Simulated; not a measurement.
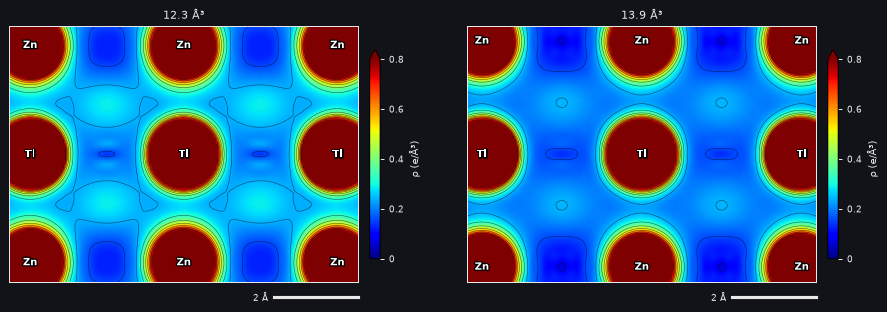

TiZn3. The valence electron density of cells scaled evenly to different volumes (given per atom above each panel), on the (101) plane of each (indices in the axes of the cell below), at one length scale and on one colour scale.

Computed without spin polarisation.

Theory: DFT PBEsol, scalar-relativistic, plane waves, PAW.

The density is the valence pseudo-density of a PAW calculation; it isn't the true density close to the nuclei.

The largest cell:

```xyz
4
Lattice="3.8128 0.0000 0.0000 0.0000 3.8128 0.0000 0.0000 0.0000 3.8128" Properties=species:S:1:pos:R:3 pbc="T T T"
Ti    0.0000    0.0000    0.0000
Zn    0.0000    1.9064    1.9064
Zn    1.9064    0.0000    1.9064
Zn    1.9064    1.9064    0.0000
```

| volume (Å³/atom) | Ti–Zn contact in the plane (Å) | ρ at its midpoint (e/Å³) | pressure (GPa) | 
| --- | --- | --- | --- |
| 12.29 | 2.590 | 0.275 | 25.0 | 
| 13.14 | 2.649 | ? | ? | 
| 13.86 | 2.696 | 0.232 | 4.1 | 

**What values belong in the row with question marks?**

Over the known rows ln ρ falls by 1.60 per Å of Ti–Zn distance (the line through the two), which gives 0.250 e/Å³ at 2.649 Å; the calculation gives 0.250 e/Å³. For the pressure, a straight line in volume between the neighbouring rows gives 13.7 GPa; the calculation gives 12.0, lower because pressure rises ever faster on compression.

Cost: 3 timed runs behind this (inputs of 4 atoms) took 7.8 to 25 s of wall time each, on one thread of Intel Xeon Platinum 8488C (Sapphire Rapids). Launch command: `dft run input.yaml --threads 1 --pin off --max-ram 2560MiB --backend cpu --events-out ev --progress --plain --runs-dir out`. The hosts were shared with other jobs. The program was a development build.
